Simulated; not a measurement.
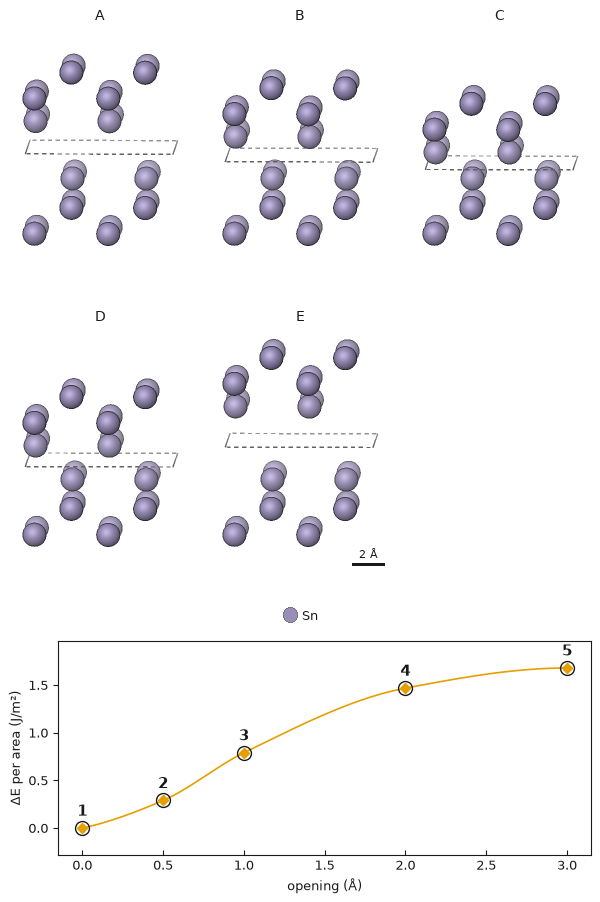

Energy scan for a crystal of Sn (Fd-3m), in which the crystal is pulled apart rigidly along the normal of the (0 0 1) plane of the conventional cell, at a cut between a plane of Sn below and one of Sn above, 1.66 Å apart. One cut stands in each cell, which starts 13.3 Å high; nothing is relaxed, and the dashed outline marks the cut. The frames are shuffled; the numbered points of the plot belong to them. A spheres-only model of the layers on both sides of the cut, seen from the side, nearly along the cut plane.

Theory: DFT PBE, scalar-relativistic, plane waves, PAW. Set-up: plane-wave cutoff 420 eV; k-point mesh 13 × 13 × 5; occupations gaussian; smearing width 0.15 eV; no spin polarisation. Energies (free energies at the smearing named) are counted from the relaxed crystal.

Q: Which frame belongs to which numbered point?

A: Point 1 is frame C (the opening 0.00 Å, 0.000 J/m²); 2 is frame D (the opening 0.50 Å, 0.290 J/m²); 3 is frame B (the opening 1.00 Å, 0.791 J/m²); 4 is frame A (the opening 2.00 Å, 1.468 J/m²); 5 is frame E (the opening 3.00 Å, 1.680 J/m²). At the widest opening, 3.00 Å, the energy has risen by 1.680 J/m², and it is still rising, so the work of separation is somewhat larger. The steepest rise lies between 0.50 Å and 1.00 Å, with a mean traction of about 10 GPa.

Cost: 5 of the runs behind this (PBE single point; inputs of 8 atoms) needed 92 s to 2.9 min of wall time each (median 2.4 min), on 2 threads of Intel Xeon at 2.5 GHz (Skylake/Cascade Lake). Launch command: `dft run input.yaml --threads 2 --pin off --max-ram 5120MiB --backend cpu --events-out ev --progress --plain --runs-dir out`. The hosts were shared with other jobs. The program was a development build.
